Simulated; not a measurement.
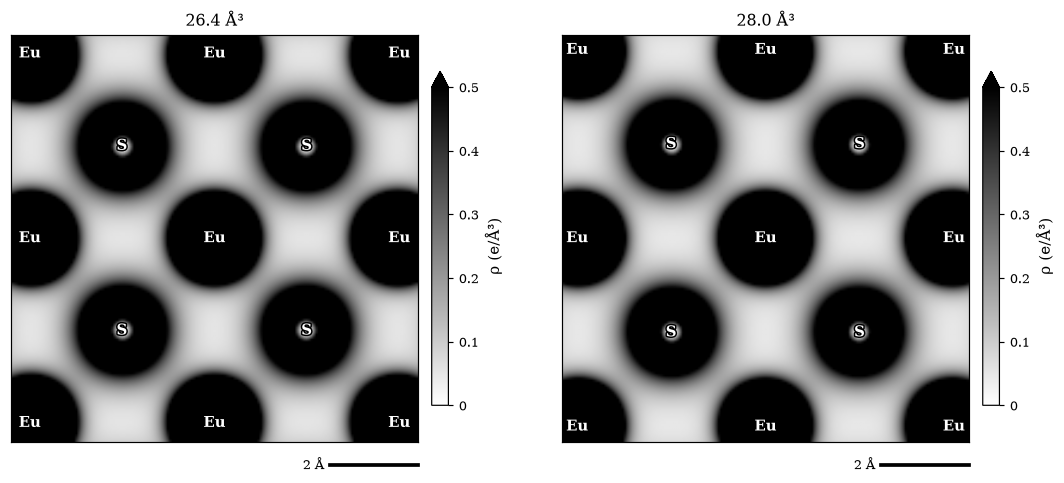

EuS. The valence pseudo-density of cells scaled evenly to different volumes (given per atom above each panel), on the (101) plane of each (indices in the axes of the cell below), at one length scale and on one colour scale.

No Hubbard U on the f states and no spin–orbit coupling; spin-polarised.

All numbers below come from Kohn-Sham DFT of a periodic cell, LDA, built-in PAW.

Core electrons are frozen (PAW), and the valence fields are smoothed inside the atomic spheres.

The largest cell:

```
Eu S
1.0
     0.00000    3.03692    3.03692
     3.03692    0.00000    3.03692
     3.03692    3.03692    0.00000
Eu S
1 1
Cartesian
  0.0000 0.0000 0.0000
  3.0369 3.0369 3.0369
```

| volume (Å³/atom) | Eu–S contact in the plane (Å) | ρ at its midpoint (e/Å³) | pressure (GPa) | largest moment (μB) | 
| --- | --- | --- | --- | --- |
| 26.42 | 2.978 | 0.198 | −7.4 | 6.74 | 
| 26.95 | 2.998 | ? | ? | ? | 
| 28.01 | 3.037 | 0.179 | −9.0 | 6.78 | 

### Estimate the missing row, and compare with the calculation.

Over the known rows ln ρ falls by 1.71 per Å of Eu–S distance (the line through the two), which gives 0.191 e/Å³ at 2.998 Å; the calculation gives 0.192 e/Å³. For the pressure, a straight line in volume between the neighbouring rows gives −7.9 GPa; the calculation gives −8.0. For the largest moment, a straight line in volume between the neighbouring rows gives 6.75 μB; the calculation gives 6.76.

Wall times with 2 atoms in the input: LDA single point (2 runs), 4.3 to 4.5 s each; LDA band structure, 11 s. They ran on one thread of Intel Xeon at 2.3 GHz. Launch command: `dft run input.yaml --threads 1 --pin off --max-ram 3584MiB --backend cpu --events-out ev --progress --plain --runs-dir out`. The times give a sense of scale, and aren't a controlled comparison. The hosts were shared, so the times are rough. The program was a development build.
